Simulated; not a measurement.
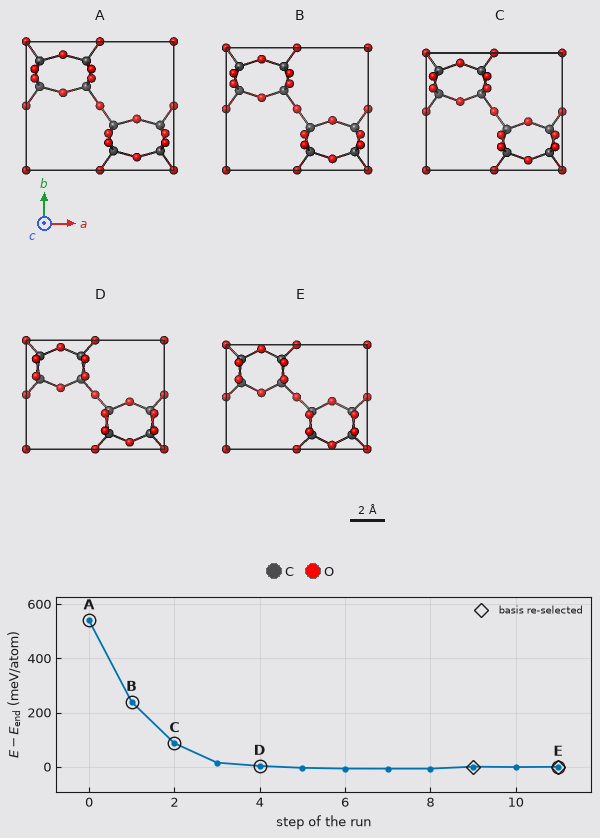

Frames of a relaxation of a crystal of CO$_{2}$ (a generated structure, set up in Ima2) (coarse preliminary run), marked on the history of the run. The picture is a ball-and-stick view of the conventional cell (2 times the calculation's cell), seen along the c axis. Lengths and directions refer to the drawn axes.

Case: Si → C on all its sites, cell and atoms relaxed.

These are results of DFT LDA, scalar-relativistic, plane waves, PAW, not measurements. (plane-wave cutoff 420 eV; k-point mesh 6 × 6 × 6; occupations gaussian; smearing width 0.1 eV; no spin polarisation; cell and atoms relaxed; force threshold 0.05 eV/Å; at most 60 steps)

> What happens along the run?

The largest moves relative to the cell, 0.45 Å, are those of O atoms. By element the largest moves are O 0.45 Å, C 0.16 Å. The volume changes by −33.3 %, with a 8.917 → 8.527 Å (−4.4 %), b 7.773 → 6.304 Å (−18.9 %), c 4.638 → 3.986 Å (−14.1 %). Near-neighbour distances that change, for instance: C–O 1.455 → 1.362 Å, C–O 1.464 → 1.375 Å. Bond angles that change, for instance: C–O–C 148.8° → 121.1°, C–O–C 157.6° → 136.7°, C–O–C 144.0° → 124.4°. The space group stays Ima2 (No. 46). Over 9 accepted moves (11 points after the start) the energy falls by 540 meV per atom. Largest force component: 1.7 eV/Å at the start, 0.0066 eV/Å at the end. The pressure goes from −29.23 to 0.05 GPa. At 2 points the geometry stayed and the basis and grid were re-selected for the new cell (energy shift of 7.1 meV per atom at most each time). Cost: 3.6 min on 2 threads of Arm Neoverse V1 (shared host), peak memory 0.53 GiB. Energy changes below include the shifts from bases selected anew. From step 0 to 1: O atoms move most (0.08 Å), volume −12.6 %, energy −301 meV per atom. From step 1 to 2: O atoms move most (0.07 Å), volume −12.8 %, energy −152 meV per atom. From step 2 to 4: O atoms move most (0.29 Å), volume −10.9 %, energy −83.8 meV per atom. From step 4 to 11: O atoms move most (0.15 Å), volume −1.9 %, energy −3.3 meV per atom.
